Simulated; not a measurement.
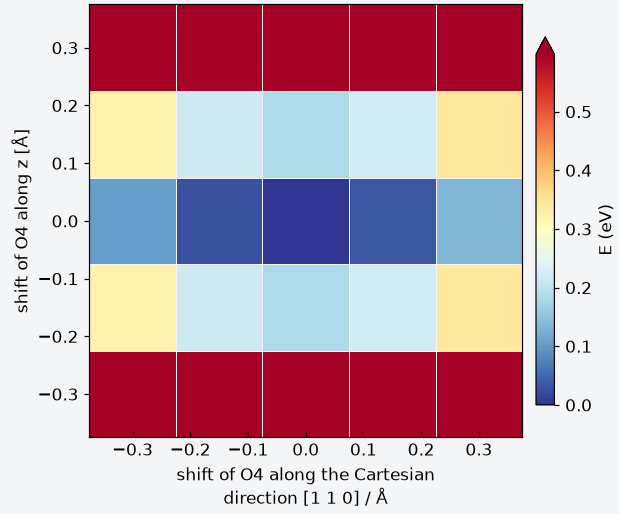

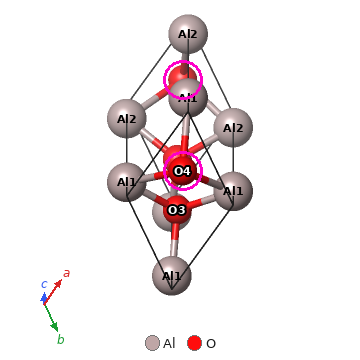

Energy landscape of Al2O3 (P-6m2, No. 187; 5 atoms in the cell). Atom O4 is moved over a plane while all other atoms and the cell stay fixed (its periodic images move with it) (x along [1 0 0], y along [1 2 0], z along [0 0 1] of the conventional cell). The first coordinate is: shift of O4 along the Cartesian direction [1 1 0]; the second: shift of O4 along z. Grid: 5 × 5 points; 15 points were computed and 10 follow by symmetry. Points are written as (first, second). Energies are in eV per cell, from the lowest grid point. The reference cell is the one listed in the database, not relaxed at this level. The calculation used DFT LDA, scalar-relativistic, plane waves, PAW. Settings: cutoff 420 eV, k-mesh 12×12×4 in the order of the run's cell vectors, gaussian smearing 0.05 eV, no spin polarisation.

In the figure: one coloured cell a grid point, one colour for all values above the top of the scale. The second picture is the structure at the lowest point

Summarise what can be read from the map.

The lowest grid point is at (0.00 Å, 0.00 Å). It is the only kind of minimum in the scanned range. The highest grid point, (−0.30 Å, −0.30 Å), lies 0.98 eV above the lowest. Near the minimum the curvatures are about 2.7 and 16 eV/Å² along the soft and the stiff direction.

Grid values (eV):

| second ↓, first → | −0.30 | −0.15 | 0.00 | 0.15 | 0.30 |
| --- | --- | --- | --- | --- | --- |
| 0.30 | 0.98 | 0.78 | 0.72 | 0.78 | 0.96 |
| 0.15 | 0.32 | 0.22 | 0.18 | 0.22 | 0.34 |
| 0.00 | 0.10 | 0.03 | 0.00 | 0.03 | 0.13 |
| −0.15 | 0.32 | 0.22 | 0.18 | 0.22 | 0.34 |
| −0.30 | 0.98 | 0.78 | 0.72 | 0.78 | 0.96 |
